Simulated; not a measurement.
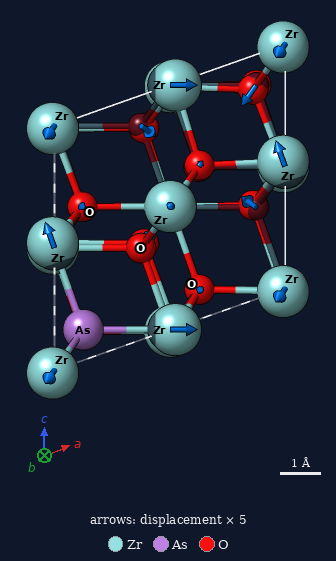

A relaxation of a defect cell of composition Zr₈AsO₁₅ (cell charge −1). The starting structure is drawn faded, the final one solid; blue arrows show the displacements, magnified 5 times.

The picture is a ball-and-stick view of the cell of the calculation, seen along the b axis.

Level of theory: DFT, PBE, plane-wave PAW, default files, scalar-relativistic. (plane-wave cutoff 420 eV; k-point mesh 3 × 3 × 3; occupations fermi dirac; smearing width 0.01 eV; no spin polarisation; atoms relaxed in a fixed cell; force threshold 0.03 eV/Å; at most 40 steps)

> What did the optimiser do to the structure, and how much energy did it gain?

Over 4 accepted moves (5 points after the start) the energy falls by 2.558 eV per cell of the calculation. Largest force component: 3.8 eV/Å at the start, 0.023 eV/Å at the end. 1 step only repeated the SCF at the same geometry. The largest moves, 0.14 Å, are those of Zr atoms. By element the largest moves are Zr 0.14 Å, O 0.13 Å. As stays in place. The cell stays as it was. Among the contacts that change: Zr–Zr 3.585 → 3.350 Å, O–Zr 2.195 → 2.051 Å, As–Zr 2.195 → 2.339 Å, O–Zr 2.195 → 2.321 Å. Among the angles between lasting bonds that change: Zr–O–Zr 109.5° → 103.9°, Zr–O–Zr 109.5° → 113.3°.

Limits of the set-up: the periodic images lie only 7.2 Å apart, so the values are limited by the cell's size; the cell is charged, on a uniform background, and energies carry no finite-size correction.

Run time: a run of the calculation behind this (24 atoms in its input) took 66 s (wall time) on one thread of Intel Xeon Platinum 8375C (Ice Lake). Command: `dft run input.yaml --threads 1 --pin off --max-ram 2560MiB --backend cpu --events-out ev --progress --plain --runs-dir out`. The host was shared, so the time is rough. The program was a development build.
